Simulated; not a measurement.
System: NiSi, space group Pmmn (No. 59), 4 atoms in the cell.

```cif
data_structure
_symmetry_space_group_name_H-M 'P 1'
_symmetry_Int_Tables_number 1
_cell_length_a 2.9428
_cell_length_b 3.2803
_cell_length_c 4.6774
_cell_angle_alpha 90.000
_cell_angle_beta 90.000
_cell_angle_gamma 90.000
_cell_volume 45.15
loop_
_atom_site_label
_atom_site_type_symbol
_atom_site_fract_x
_atom_site_fract_y
_atom_site_fract_z
_atom_site_occupancy
Ni1 Ni 0.50000 0.50000 0.34250 1
Ni2 Ni 0.00000 0.00000 0.65750 1
Si1 Si 0.50000 0.50000 0.84314 1
Si2 Si 0.00000 0.00000 0.15686 1
```

Level of theory: PBE, PseudoDojo standard (PBE files), collinear spin, ferromagnetic start that ends with little or no moment, no spin-orbit coupling, 9×8×6 k mesh, 1333 eV cutoff, Fermi-Dirac smearing of 0.05 eV.

What will the band structure look like? The path is Γ–X–S–Y–Γ–Z–U–R–T–Z|Y–T|U–X|S–R.

A metal: 4 bands cross the Fermi level along this path. Bands cross the Fermi level on Γ–X, Γ–Z, Z–U, U–R, R–T, T–Z and S–R, and not on X–S, S–Y, Y–Γ, Y–T and U–X. At Γ the nearest levels lie 1.38 eV below and 1.23 eV above the Fermi level.

The cell is at 7 GPa in this functional. The cell is a database's computed one. In reduced coordinates of the cell that was run, X is (0.5, 0, 0), S is (0.5, 0.5, 0), Y is (0, 0.5, 0), Z is (0, 0, 0.5), U is (0.5, 0, 0.5), R is (0.5, 0.5, 0.5) and T is (0, 0.5, 0.5).

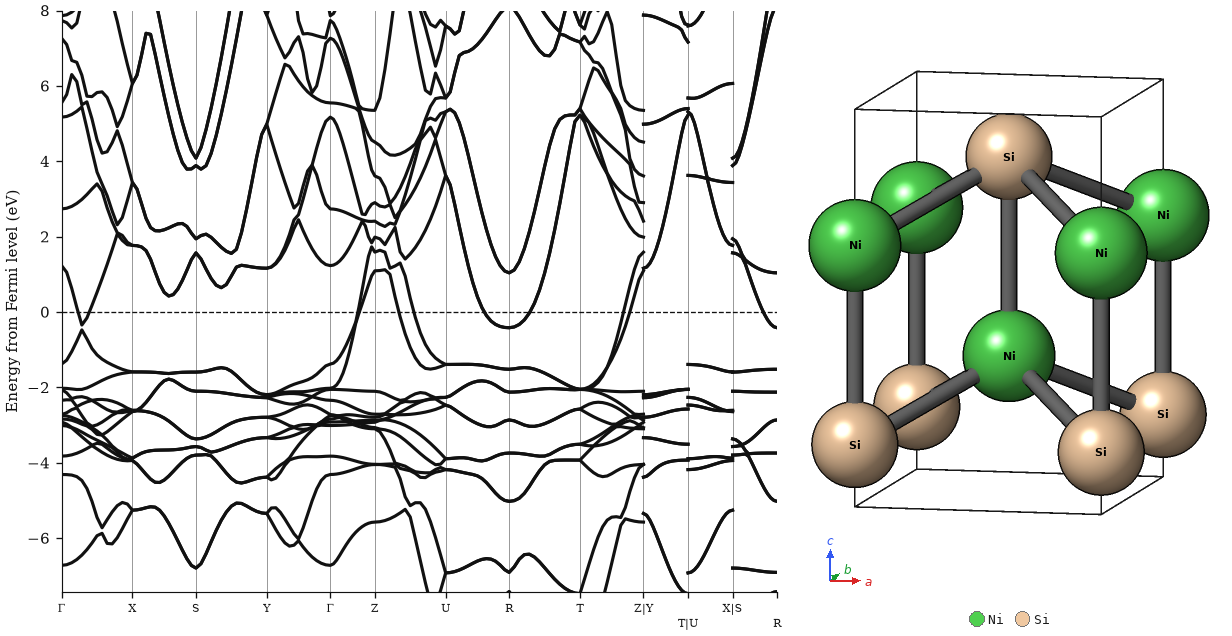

Band structure, beside the structure. Energies are counted from the Fermi level.

Cost: the PBE band structure behind this (4 atoms in its input) needed 84 s (wall time) on 2 threads of Arm Neoverse V1, with a peak memory of 1.8 GiB. Launch command: `dft run input.yaml --threads 2 --pin off --max-ram 5632MiB --backend cpu --events-out ev --progress --plain --runs-dir out`. The host was shared with other jobs. The program was a development build.
